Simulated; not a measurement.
A periodic structure is given below.

```
Sr Ti O
1.0
     5.48709    0.00000    0.00000
     0.00000    5.48709    0.00000
     0.00000    0.00000    7.80863
Sr Ti O
4 4 12
Direct
  0.00000 0.50000 0.25000
  0.50000 0.00000 0.25000
  0.50000 0.00000 0.75000
  0.00000 0.50000 0.75000
  0.00000 0.00000 0.00000
  0.50000 0.50000 0.00000
  0.50000 0.50000 0.50000
  0.00000 0.00000 0.50000
  0.00000 0.00000 0.25000
  0.50000 0.50000 0.25000
  0.22535 0.72535 0.00000
  0.27465 0.22535 0.00000
  0.77465 0.27465 0.00000
  0.72535 0.77465 0.00000
  0.50000 0.50000 0.75000
  0.00000 0.00000 0.75000
  0.72535 0.22535 0.50000
  0.77465 0.72535 0.50000
  0.27465 0.77465 0.50000
  0.22535 0.27465 0.50000
```

Question: What crystal do these data define?

Answer: The solid is SrTiO$_{3}$. The symmetry is that of I4/mcm (No. 140), on a body-centred tetragonal lattice. Atoms per cell: 20 (4 Sr, 4 Ti, 12 O). Sr bonds to twelve O in a distorted cuboctahedral arrangement at 2.62 to 2.89 Å. The Ti atoms are each bonded to six O in an octahedral arrangement at 1.95 Å. The coordination shell of O holds four Sr and two Ti in a distorted octahedral arrangement (2.62 to 2.89 Å to Sr, 1.95 Å to Ti). The bonds build a three-dimensional framework.

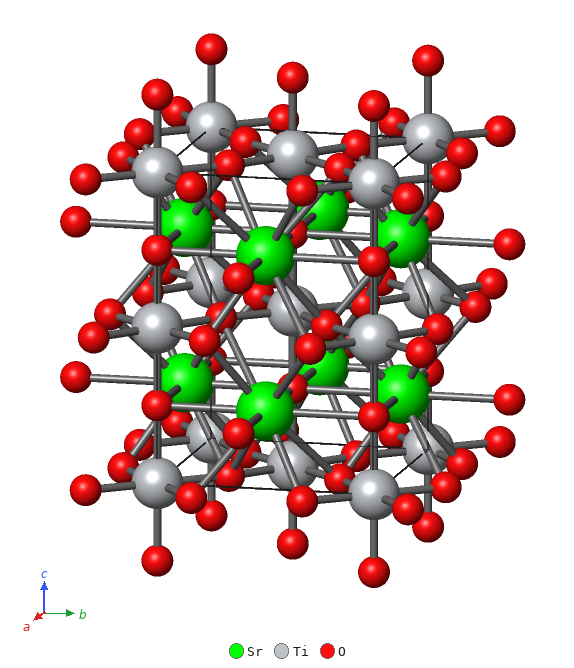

Ball-and-stick drawing of the structure, looking slightly off an axis. The conventional unit cell is drawn as a box. Some atoms of the next cells are drawn as well. Colours: strontium green, titanium light grey, oxygen red.

Its origin is a structure based on an entry of the Crystallography Open Database. The final geometry of a relaxation with DFT PBEsol, scalar-relativistic, plane waves, PAW is shown.

Timing: a run of the PBEsol cell relaxation behind this (10 atoms in its input) took 86 s of wall time on 4 threads of Intel Xeon Platinum 8259CL (Skylake/Cascade Lake), with a peak memory of 0.74 GiB. The command was `dft run input.yaml --threads 4 --pin off --max-ram 10240MiB --backend cpu --events-out ev --progress --plain --runs-dir out`. The host was shared, and the program was a development build.
